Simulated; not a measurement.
# Geometry relaxation of SrFeO3 (part 1 of 2)

The run: geometry relaxation of SrFeO3 (Pm-3m, 5 atoms in the cell). Method and program: DFT PBE+U, scalar-relativistic, plane waves, PAW, Ueff = 5.3 eV on Fe d, spin-polarised.

The structure derives from a Materials Project entry. Figures and captions count atoms from 1; the log counts them from 0 in places.

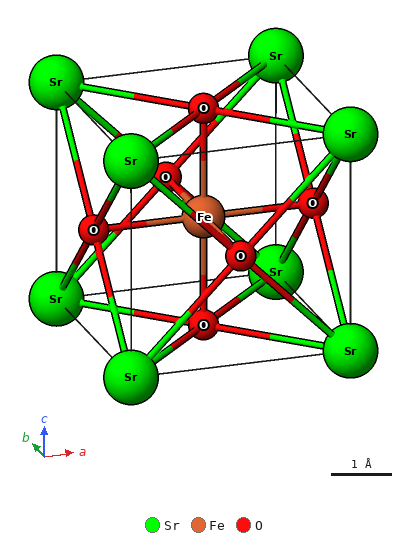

**Figure 1.** The structure as given in the input (ball-and-stick view of the cell of the calculation, seen at an oblique angle).

Input
```yaml
crystal:
  lattice:
    - [3.9105177596, 0.0, 0.0]
    - [0.0, 3.9105177596, 0.0]
    - [0.0, 0.0, 3.9105177596]
  atoms:
    - { symbol: Sr, position: [0.0, 0.0, 0.0] }
    - { symbol: Fe, position: [0.5, 0.5, 0.5], spin: 3.97 }
    - { symbol: O, position: [0.0, 0.5, 0.5] }
    - { symbol: O, position: [0.5, 0.0, 0.5] }
    - { symbol: O, position: [0.5, 0.5, 0.0] }
basis:
  ecutwfc: 420
kpoints:
  mp_grid: { grid: [10, 10, 10] }
hamiltonian:
  xc: pbe
  hubbard: { sites: [{ species: Fe, l: d, u_eff: 5.3 }] }
scf:
  occupations: { method: gaussian, width: 0.1 }
output:
  forces: true
  stress: true
  eigenvalues: true
  populations: true
  write_density: true
  write_potential: true
  elf: true
  volumetric_format: npy
magnetization:
  spin_polarized: true
relax:
  adjacent_minimum: "off"
  f_tol: 0.005
  max_steps: 80
  cell: { stress_tol: 0.05 }
```

Machine: 2 threads of Intel Xeon (Granite Rapids), 32 GiB of memory available, shared host.

Launch command:
```bash
dft run input.yaml --threads 2 --pin off --max-ram 5120MiB --backend cpu --events-out ev --progress --plain --runs-dir out
```

What the program printed
```
Sr: projections on atomic orbitals take those of the free atom [Ar 3d10] 4s2 4p6 5s2, of charge +0.00 (hamiltonian.pseudopotentials.projection_atoms); the dataset's partial waves leave at most 2.8e-6 of an orbital's norm unspanned inside its sphere
Fe: projections on atomic orbitals take those of the free atom [Ne] 3s2 3p6 3d6 4s2, of charge +0.00 (hamiltonian.pseudopotentials.projection_atoms); the dataset's partial waves leave at most 1.1e-6 of an orbital's norm unspanned inside its sphere
O: projections on atomic orbitals take those of the free atom [He] 2s2 2p4, of charge +0.00 (hamiltonian.pseudopotentials.projection_atoms); the dataset's partial waves leave at most 1.9e-8 of an orbital's norm unspanned inside its sphere
Engine: dft, x86_64-unknown-linux-gnu
Pseudopotentials: kind: paw
Pseudopotential: Sr, paw, valence charge 10, recommended cutoff 420 eV (normal), Sr.paw
Pseudopotential: Fe, paw, valence charge 16, recommended cutoff 420 eV (normal), Fe.paw
Pseudopotential: O, paw, valence charge 6, recommended cutoff 420 eV (normal), O.paw
Functional definition: PBE
  parameter kappa = 0.804
  parameter beta = 0.06672455060314922
  exchange = pbe_x(kappa = kappa, mu = beta*pi^2/3)
  correlation = pbe_c(beta = beta)
Crystal: 5 atoms, lattice volume = 59.800 Å³
Basis set: ecut = 420 eV, 1189 PW (Γ), exchange–correlation on 54×54×54 points (8 copies of the dense FFT grid, shifted against one another)
Bands: 29, of which v1, the nominal top of the filled ones, is band 22 counted from 1 (21 counted from 0)
Symmetry: 48 space group operations
Space group: Pm-3m (ITA 221), of the structure as read, at distance tolerance 3.9e-5 Å
Magnetic group: BNS 221.92 (UNI 1594), of the structure as read, at distance tolerance 3.9e-5 Å
k-points: 56 of 1000
Non-local potential: Sr, projectors of the file, l = 0: 3, l = 1: 2, l = 2: 2
Non-local potential: Fe, projectors of the file, l = 0: 3, l = 1: 2, l = 2: 3, l = 3: 1
Non-local potential: O, projectors of the file, l = 0: 2, l = 1: 2, l = 2: 1
PAW form: soft (Blöchl's): semilocal exchange-correlation on the pseudo side does not see the compensation charge
PAW one-centre angular grid: Sr, 110 points (default); XC on 64 Gauss nodes
PAW one-centre angular grid: Fe, 590 points (default); XC on 64 Gauss nodes
PAW one-centre angular grid: O, 110 points (default); XC on 64 Gauss nodes
Initial density: superposition of atomic densities (chi_scale 0.1, normalization cell, long waves kept (reshape's long-wave potential 0.00 eV rms))
Starting moments: Σ|m| = 3.97 μB on 1 of 5 sites
Initial wavefunctions: pseudopotential atomic-orbital guess
Functional: x = pbe(κ = 0.804, μ = 0.2195149727645171), c = pbe(β = 0.06672455060314922)
SCF iter   1: F=—  HF=-9726.659809 eV  |F-HF|=—  |Δ(HF+E_count)|=         —  Δρ=4.44e-2 (↑4.44e-2 ↓4.11e-2)  dr2=1.99e0  dr2_m=5.44e-1  M=4.029 μB ∫|m|=4.342 μB  β_m=1.00  ethr=3.10e-3  ⟨swp⟩=7.0  Hψ=15656  notcnv=0
preconditioner: auto → Kerker (q_TF=auto, 2.592 Å⁻¹)  [metal: Δε(μ)=0.001 eV  Ē_g=12.944 eV  σ=0.100 eV  W_gap=0.00  n_scr=18 (ndim 8)  ℏωp=28.0 eV  f_vac=0.000  D(μ)=1.58/eV (n_scr^D=6)]
spin=Collinear: Kerker preconditioning applied to the charge; magnetization (m = ρ↑ − ρ↓) channel mixes plain (no charge-response kernel on spin).
SCF iter   2: F=—  HF=-9726.590025 eV  |F-HF|=—  |Δ(HF+E_count)|=   6.98e-2  Δρ=2.21e-2 (↑2.16e-2 ↓2.21e-2)  dr2=1.41e0  dr2_m=7.27e-3  M=4.011 μB ∫|m|=4.410 μB  β_m=1.00  ethr=3.10e-3  ⟨swp⟩=2.1  Hψ=4683  notcnv=0  defer=246
SCF iter   3: F=—  HF=-9726.416817 eV  |F-HF|=—  |Δ(HF+E_count)|=   1.73e-1  Δρ=9.50e-3 (↑9.50e-3 ↓8.96e-3)  dr2=3.80e-1  dr2_m=1.71e-3  M=4.060 μB ∫|m|=4.416 μB  β_m=0.30  ethr=3.10e-3  ⟨swp⟩=3.0  Hψ=5227  notcnv=0  defer=246
SCF iter   4: F=—  HF=-9726.329515 eV  |F-HF|=—  |Δ(HF+E_count)|=   8.73e-2  Δρ=8.21e-3 (↑8.21e-3 ↓5.99e-3)  dr2=7.31e-2  dr2_m=6.22e-3  M=4.128 μB ∫|m|=4.418 μB  β_m=0.30  ethr=8.63e-4  ⟨swp⟩=2.5  Hψ=6285  notcnv=0  defer=250
SCF iter   5: F=—  HF=-9726.348035 eV  |F-HF|=—  |Δ(HF+E_count)|=   1.85e-2  Δρ=4.74e-3 (↑4.09e-3 ↓4.74e-3)  dr2=1.38e-2  dr2_m=6.48e-3  M=4.152 μB ∫|m|=4.417 μB  β_m=0.30  ethr=1.66e-4  ⟨swp⟩=2.1  Hψ=6010  notcnv=0  defer=250
SCF iter   6: F=—  HF=-9726.361662 eV  |F-HF|=—  |Δ(HF+E_count)|=   1.36e-2  Δρ=4.80e-3 (↑2.77e-3 ↓4.80e-3)  dr2=7.78e-3  dr2_m=6.65e-3  M=4.175 μB ∫|m|=4.416 μB  β_m=0.30  ethr=3.14e-5  ⟨swp⟩=2.2  Hψ=5237  notcnv=0  defer=250
SCF iter   7: F=—  HF=-9726.366193 eV  |F-HF|=—  |Δ(HF+E_count)|=   4.53e-3  Δρ=2.88e-3 (↑2.75e-3 ↓2.88e-3)  dr2=7.24e-4  dr2_m=4.03e-3  M=4.184 μB ∫|m|=4.418 μB  β_m=0.30  ethr=1.77e-5  ⟨swp⟩=2.2  Hψ=4945  notcnv=0  defer=250
SCF iter   8: F=—  HF=-9726.370545 eV  |F-HF|=—  |Δ(HF+E_count)|=   4.35e-3  Δρ=2.32e-3 (↑2.32e-3 ↓2.00e-3)  dr2=2.92e-4  dr2_m=2.42e-3  M=4.192 μB ∫|m|=4.422 μB  β_m=0.30  ethr=1.65e-6  ⟨swp⟩=2.0  Hψ=4936  notcnv=0  defer=250
SCF iter   9: F=—  HF=-9726.373052 eV  |F-HF|=—  |Δ(HF+E_count)|=   2.51e-3  Δρ=1.85e-3 (↑1.85e-3 ↓1.76e-3)  dr2=8.57e-5  dr2_m=1.76e-3  M=4.201 μB ∫|m|=4.424 μB  β_m=0.30  ethr=6.63e-7  ⟨swp⟩=2.0  Hψ=5506  notcnv=0  defer=250
Mixer restart at iter 9: flushing history
spin-set hold released at iteration 9 (site moments contracting): the magnetisation degrees of freedom join the quasi-Newton model from the next iteration; the mixer history was flushed
SCF iter  10: F=—  HF=-9726.374238 eV  |F-HF|=—  |Δ(HF+E_count)|=   1.19e-3  Δρ=1.55e-3 (↑1.54e-3 ↓1.55e-3)  dr2=2.91e-5  dr2_m=1.29e-3  M=4.208 μB ∫|m|=4.426 μB  β_m=0.61  ethr=1.95e-7  ⟨swp⟩=2.1  Hψ=5565  notcnv=0  defer=250
SCF iter  11: F=—  HF=-9726.376086 eV  |F-HF|=—  |Δ(HF+E_count)|=   1.85e-3  Δρ=5.04e-4 (↑5.04e-4 ↓3.45e-4)  dr2=2.45e-5  dr2_m=9.13e-5  M=4.229 μB ∫|m|=4.430 μB  β_m=0.78  ethr=6.61e-8  ⟨swp⟩=3.0  Hψ=6469  notcnv=0  defer=249
SCF iter  12: F=—  HF=-9726.376196 eV  |F-HF|=—  |Δ(HF+E_count)|=   1.10e-4  Δρ=5.73e-4 (↑2.27e-4 ↓5.73e-4)  dr2=2.61e-4  dr2_m=3.42e-5  M=4.235 μB ∫|m|=4.430 μB  β_m=0.67  ethr=5.56e-8  ⟨swp⟩=2.5  Hψ=5883  notcnv=0  defer=248
SCF iter  13: F=—  HF=-9726.376163 eV  |F-HF|=—  |Δ(HF+E_count)|=   3.35e-5  Δρ=5.28e-5 (↑5.28e-5 ↓2.88e-5)  dr2=8.53e-7  dr2_m=6.71e-7  M=4.235 μB ∫|m|=4.430 μB  β_m=0.81  ethr=5.56e-8  ⟨swp⟩=2.0  Hψ=5378  notcnv=0  defer=248
SCF iter  14: F=—  HF=-9726.376163 eV  |F-HF|=—  |Δ(HF+E_count)|=   4.77e-7  Δρ=1.68e-5 (↑1.47e-5 ↓1.68e-5)  dr2=3.15e-7  dr2_m=2.12e-8  M=4.236 μB ∫|m|=4.430 μB  β_m=0.90  ethr=1.94e-9  ⟨swp⟩=2.0  Hψ=5196  notcnv=0  defer=248
iter 15 did not close the SCF: its close was put off until two iterations running show no level that it waits for move by more than its bar (scf_convergence_deferred on its scf_iter line)
SCF iter  15: F=-9726.376163 eV  HF=-9726.376163 eV  |F-HF|=6.17e-8  |Δ(HF+E_count)|=   9.16e-8  Δρ=7.69e-6 (↑6.96e-6 ↓7.69e-6)  dr2=7.25e-8  dr2_m=2.03e-9  M=4.235 μB ∫|m|=4.430 μB  β_m=0.93  ethr=2.27e-10  ⟨swp⟩=12.9  Hψ=24597  notcnv=0
iter 16 did not close the SCF: its close was put off until two iterations running show no level that it waits for move by more than its bar (scf_convergence_deferred on its scf_iter line)
SCF iter  16: F=-9726.376163 eV  HF=-9726.376163 eV  |F-HF|=8.61e-9  |Δ(HF+E_count)|=   1.52e-8  Δρ=2.48e-6 (↑2.48e-6 ↓1.61e-6)  dr2=1.05e-8  dr2_m=2.28e-10  M=4.235 μB ∫|m|=4.430 μB  β_m=0.86  ethr=1.65e-10  ⟨swp⟩=6.3  Hψ=18654  notcnv=0
SCF iter  17: F=-9726.376163 eV  HF=-9726.376163 eV  |F-HF|=3.85e-9  |Δ(HF+E_count)|=   1.70e-9  Δρ=1.43e-6 (↑1.10e-6 ↓1.43e-6)  dr2=4.75e-9  dr2_m=5.42e-11  M=4.235 μB ∫|m|=4.430 μB  ethr=2.39e-11  ⟨swp⟩=6.0  Hψ=17884  notcnv=0
the search or the solves at the SCF's close seem to have found levels that the self-consistency loop had missed (the run counts 1). By its estimate they hold under 1e-12 electrons; where the run keeps them, the occupations were computed again with them
SCF 1 converged in 17 iterations: F = -9726.376163 eV  dr2 = 4.75e-9
  greatest PAW one-centre occupation: 1.001 electrons in one spin orbital (limit 2), on the Fe atom at site 1 (counted from 0), in its partial waves of l = 1
relax step   1: F+E_penalty+E_count = -9726.37616326 eV  Δ(F+E_penalty+E_count) = +0.000e0 eV  max|allowed force component| = 1.101e-28 eV/Å  Δτ_max = 0.0000 Å  P = +0.552 GPa  Ω = 59.800 Å³  (17 SCF iters, dr2 threshold 1.00e-7 eV, accepted)
Crystal: 5 atoms, lattice volume = 59.965 Å³
Initial density: handed on by an earlier stage of this run
Starting moments: Σ|m| = 3.97 μB on 1 of 5 sites; this step starts from the density that it was given
Initial wavefunctions: those handed on with the density
iter 1 solved again at ethr=2.30e-7 eV; its pass at ethr=3.10e-3 eV (dr2=1.01e-4 eV) is discarded
SCF iter   1: F=—  HF=-9726.375905 eV  |F-HF|=—  |Δ(HF+E_count)|=         —  Δρ=2.55e-4 (↑2.05e-4 ↓2.55e-4)  dr2=1.01e-4  dr2_m=3.65e-6  M=4.239 μB ∫|m|=4.433 μB  β_m=0.30  ethr=2.30e-7  ⟨swp⟩=2.0  Hψ=15443  notcnv=0
preconditioner: auto → Kerker (q_TF=auto, 2.591 Å⁻¹)  [metal: Δε(μ)=0.018 eV  Ē_g=13.359 eV  σ=0.100 eV  W_gap=0.10  n_scr=18 (ndim 8)  ℏωp=28.0 eV  f_vac=0.002  D(μ)=1.46/eV (n_scr^D=6)]
spin=Collinear: Kerker preconditioning applied to the charge; magnetization (m = ρ↑ − ρ↓) channel mixes plain (no charge-response kernel on spin).
SCF iter   2: F=—  HF=-9726.375893 eV  |F-HF|=—  |Δ(HF+E_count)|=   1.24e-5  Δρ=7.55e-5 (↑7.55e-5 ↓7.09e-5)  dr2=6.53e-6  dr2_m=1.65e-6  M=4.239 μB ∫|m|=4.433 μB  β_m=0.33  ethr=2.30e-7  ⟨swp⟩=1.6  Hψ=3957  notcnv=0
SCF iter   3: F=—  HF=-9726.375893 eV  |F-HF|=—  |Δ(HF+E_count)|=   9.15e-7  Δρ=5.76e-5 (↑5.76e-5 ↓5.60e-5)  dr2=3.06e-6  dr2_m=1.24e-6  M=4.239 μB ∫|m|=4.433 μB  β_m=0.63  ethr=1.14e-9  ⟨swp⟩=11.0  Hψ=24871  notcnv=0
SCF iter   4: F=—  HF=-9726.375896 eV  |F-HF|=—  |Δ(HF+E_count)|=   2.07e-6  Δρ=4.70e-5 (↑1.42e-5 ↓4.70e-5)  dr2=1.42e-6  dr2_m=2.90e-7  M=4.239 μB ∫|m|=4.434 μB  β_m=0.71  ethr=6.95e-9  ⟨swp⟩=2.0  Hψ=4602  notcnv=0
SCF iter   5: F=-9726.375895 eV  HF=-9726.375895 eV  |F-HF|=4.88e-8  |Δ(HF+E_count)|=   9.00e-8  Δρ=1.05e-5 (↑5.74e-6 ↓1.05e-5)  dr2=9.18e-8  dr2_m=2.20e-8  M=4.239 μB ∫|m|=4.434 μB  ethr=1.14e-9  ⟨swp⟩=7.6  Hψ=22216  notcnv=0
SCF 2 converged in 5 iterations: F = -9726.375895 eV  dr2 = 9.18e-8
relax step   2: F+E_penalty+E_count = -9726.37589538 eV  Δ(F+E_penalty+E_count) = +2.679e-4 eV  max|allowed force component| = 1.039e-29 eV/Å  Δτ_max = 0.0000 Å  P = +0.159 GPa  Ω = 59.965 Å³  energy of the carried Pulay correction = -6.340e-4 eV  (5 SCF iters, dr2 threshold 5.00e-7 eV, accepted)
Crystal: 5 atoms, lattice volume = 60.033 Å³
iter 1 solved again at ethr=3.30e-8 eV; its pass at ethr=3.10e-3 eV (dr2=1.45e-5 eV) is discarded
SCF iter   1: F=—  HF=-9726.375673 eV  |F-HF|=—  |Δ(HF+E_count)|=         —  Δρ=9.18e-5 (↑8.25e-5 ↓9.18e-5)  dr2=1.44e-5  dr2_m=3.95e-7  M=4.241 μB ∫|m|=4.435 μB  β_m=0.30  ethr=3.30e-8  ⟨swp⟩=2.0  Hψ=15441  notcnv=0
preconditioner: auto → Kerker (q_TF=auto, 2.591 Å⁻¹)  [metal: Δε(μ)=0.018 eV  Ē_g=13.355 eV  σ=0.100 eV  W_gap=0.10  n_scr=18 (ndim 8)  ℏωp=27.9 eV  f_vac=0.002  D(μ)=1.46/eV (n_scr^D=6)]
spin=Collinear: Kerker preconditioning applied to the charge; magnetization (m = ρ↑ − ρ↓) channel mixes plain (no charge-response kernel on spin).
SCF iter   2: F=—  HF=-9726.375672 eV  |F-HF|=—  |Δ(HF+E_count)|=   1.72e-6  Δρ=3.15e-5 (↑3.15e-5 ↓2.70e-5)  dr2=1.15e-6  dr2_m=2.46e-7  M=4.241 μB ∫|m|=4.435 μB  β_m=0.33  ethr=3.28e-8  ⟨swp⟩=1.6  Hψ=3960  notcnv=0
SCF iter   3: F=—  HF=-9726.375672 eV  |F-HF|=—  |Δ(HF+E_count)|=   1.36e-7  Δρ=2.38e-5 (↑2.38e-5 ↓2.23e-5)  dr2=5.85e-7  dr2_m=1.94e-7  M=4.241 μB ∫|m|=4.435 μB  β_m=0.67  ethr=2.62e-9  ⟨swp⟩=1.0  Hψ=3277  notcnv=0
SCF iter   4: F=—  HF=-9726.375672 eV  |F-HF|=—  |Δ(HF+E_count)|=   3.08e-7  Δρ=1.84e-5 (↑6.30e-6 ↓1.84e-5)  dr2=2.48e-7  dr2_m=4.11e-8  M=4.241 μB ∫|m|=4.435 μB  β_m=0.71  ethr=1.33e-9  ⟨swp⟩=2.1  Hψ=4600  notcnv=0
SCF iter   5: F=-9726.375672 eV  HF=-9726.375672 eV  |F-HF|=3.27e-9  |Δ(HF+E_count)|=   2.57e-8  Δρ=3.24e-6 (↑2.34e-6 ↓3.24e-6)  dr2=9.28e-9  dr2_m=2.57e-9  M=4.241 μB ∫|m|=4.435 μB  ethr=1.43e-10  ⟨swp⟩=7.1  Hψ=21178  notcnv=0
SCF 3 converged in 5 iterations: F = -9726.375672 eV  dr2 = 9.28e-9
relax step   3: F+E_penalty+E_count = -9726.37567207 eV  Δ(F+E_penalty+E_count) = +2.233e-4 eV  max|allowed force component| = 2.672e-29 eV/Å  Δτ_max = 0.0000 Å  P = +0.001 GPa  Ω = 60.033 Å³  energy of the carried Pulay correction = -8.909e-4 eV  (5 SCF iters, dr2 threshold 6.31e-8 eV, accepted)
Initial wavefunctions: pseudopotential atomic-orbital guess (no wavefunctions were taken with the density)
iter 1 solved again at ethr=4.52e-6 eV; its pass at ethr=3.10e-3 eV (dr2=1.99e-3 eV) is discarded
SCF iter   1: F=—  HF=-9726.374452 eV  |F-HF|=—  |Δ(HF+E_count)|=         —  Δρ=3.34e-4 (↑3.34e-4 ↓2.01e-4)  dr2=3.94e-6  dr2_m=2.52e-6  M=4.241 μB ∫|m|=4.435 μB  β_m=0.30  ethr=4.52e-6  ⟨swp⟩=3.3  Hψ=22885  notcnv=0
eigensolver tolerance schedule: the retry pair's looser diagonalisation over-reported the residual by 503.36 of it (diagonalisation noise at 2.78 of the residual, at the tolerance the schedule requests for it); recorded, not acted on — ethr = c·dr2/N_el stays at c = 1.0e-1
preconditioner: auto → Kerker (q_TF=auto, 2.591 Å⁻¹)  [metal: Δε(μ)=0.018 eV  Ē_g=13.356 eV  σ=0.100 eV  W_gap=0.10  n_scr=18 (ndim 8)  ℏωp=27.9 eV  f_vac=0.002  D(μ)=1.46/eV (n_scr^D=6)]
spin=Collinear: Kerker preconditioning applied to the charge; magnetization (m = ρ↑ − ρ↓) channel mixes plain (no charge-response kernel on spin).
SCF iter   2: F=—  HF=-9726.375501 eV  |F-HF|=—  |Δ(HF+E_count)|=   1.05e-3  Δρ=2.35e-4 (↑2.35e-4 ↓1.42e-4)  dr2=1.80e-6  dr2_m=1.24e-6  M=4.241 μB ∫|m|=4.435 μB  β_m=0.61  ethr=8.97e-9  ⟨swp⟩=2.5  Hψ=5832  notcnv=0
SCF iter   3: F=—  HF=-9726.376497 eV  |F-HF|=—  |Δ(HF+E_count)|=   9.97e-4  Δρ=2.55e-5 (↑2.55e-5 ↓2.46e-5)  dr2=4.24e-7  dr2_m=2.69e-8  M=4.241 μB ∫|m|=4.435 μB  β_m=0.54  ethr=4.08e-9  ⟨swp⟩=2.0  Hψ=5068  notcnv=0
SCF iter   4: F=—  HF=-9726.376507 eV  |F-HF|=—  |Δ(HF+E_count)|=   9.49e-6  Δρ=5.47e-6 (↑5.47e-6 ↓3.72e-6)  dr2=9.08e-9  dr2_m=7.08e-10  M=4.241 μB ∫|m|=4.435 μB  β_m=0.50  ethr=9.63e-10  ⟨swp⟩=2.3  Hψ=4980  notcnv=0
SCF iter   5: F=—  HF=-9726.376507 eV  |F-HF|=—  |Δ(HF+E_count)|=   3.03e-7  Δρ=1.97e-6 (↑1.23e-6 ↓1.97e-6)  dr2=4.02e-9  dr2_m=4.51e-10  M=4.241 μB ∫|m|=4.435 μB  β_m=0.68  ethr=2.06e-11  ⟨swp⟩=2.0  Hψ=5433  notcnv=0
SCF iter   6: F=—  HF=-9726.376507 eV  |F-HF|=—  |Δ(HF+E_count)|=   8.23e-9  Δρ=6.95e-7 (↑6.95e-7 ↓5.30e-7)  dr2=1.07e-9  dr2_m=1.93e-11  M=4.241 μB ∫|m|=4.435 μB  β_m=0.84  ethr=9.14e-12  ⟨swp⟩=2.4  Hψ=4595  notcnv=0
SCF iter   7: F=—  HF=-9726.376507 eV  |F-HF|=—  |Δ(HF+E_count)|=   1.03e-9  Δρ=2.97e-7 (↑2.52e-7 ↓2.97e-7)  dr2=2.59e-10  dr2_m=1.11e-12  M=4.241 μB ∫|m|=4.435 μB  β_m=0.92  ethr=2.44e-12  ⟨swp⟩=2.3  Hψ=4348  notcnv=0
SCF iter   8: F=-9726.376507 eV  HF=-9726.376507 eV  |F-HF|=5.46e-12  |Δ(HF+E_count)|=  1.29e-10  Δρ=1.07e-7 (↑6.32e-8 ↓1.07e-7)  dr2=2.22e-11  dr2_m=5.19e-13  M=4.241 μB ∫|m|=4.435 μB  ethr=1.00e-12  ⟨swp⟩=5.0  Hψ=15349  notcnv=0
SCF 4 converged in 8 iterations: F = -9726.376507 eV  dr2 = 2.22e-11
relax step   4: F+E_penalty+E_count = -9726.37650711 eV  Δ(F+E_penalty+E_count) = -8.350e-4 eV  max|allowed force component| = 3.099e-28 eV/Å  Δτ_max = 0.0000 Å  P = +0.025 GPa  Ω = 60.033 Å³  stress off target by 2.54e-2 GPa  SCF on the basis re-selected at this cell (its energy is not comparable with the rows above)  (8 SCF iters)
```

Cost: the PBE+U cell relaxation behind this (5 atoms in its input) took 20 s of wall time on 2 threads of Intel Xeon 6975P-C (Granite Rapids). The machine was shared with other jobs. The program was a development build.
